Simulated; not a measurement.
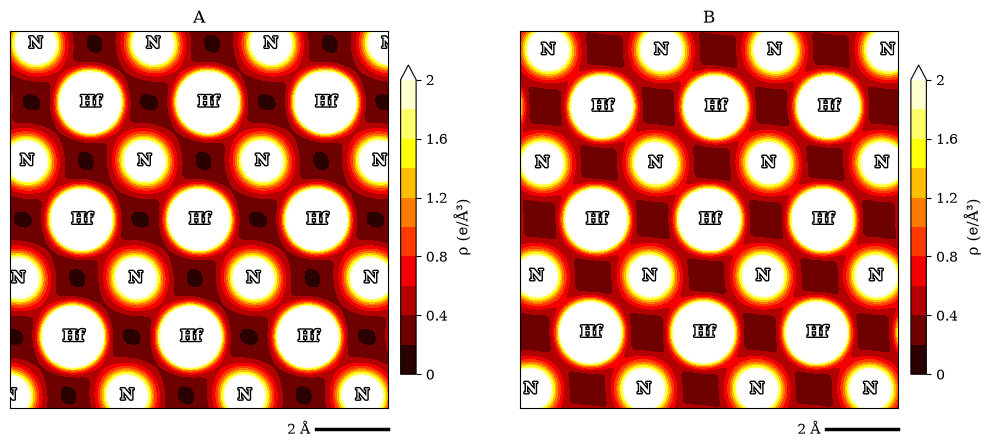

HfN. The valence charge density (pseudo) of two cells that differ in size and shape, on the (011) plane of each (indices in the axes of the calculation cell), at one length scale and on one colour scale: A has 11.5 Å³ an atom and B 10.4.

Space group I4/mmm; computed without spin polarisation.

These are results of an electronic-structure code, DFT PBEsol, scalar-relativistic, plane waves, PAW, not measurements.

The larger cell:

```
CELL_PARAMETERS angstrom
0.00000 2.20253 2.37195
2.20253 0.00000 2.37195
2.20253 2.20253 0.00000
ATOMIC_POSITIONS crystal
Hf 0.00000 0.00000 0.00000
N 0.50000 0.50000 0.50000
```

The smaller cell: a = 3.116 Å, b = 3.116 Å, c = 3.035 Å, α = 60.86°, β = 60.86°, γ = 58.29°.

**What does the compression do to the bonding and the properties?**

From the larger cell to the smaller, the shortest Hf–N contact goes from 2.20 to 2.15 Å, and the density at its midpoint from 0.6 to 0.68 e/Å³; the pressure goes from 0.8 to 34 GPa.

Cost: of two timed runs behind this (PBEsol single point; inputs of 2 atoms), the shorter took 16 s of wall time and the longer 19 s, on one thread of Arm Neoverse V1. The hosts were shared, so the times are rough. The program was a development build.
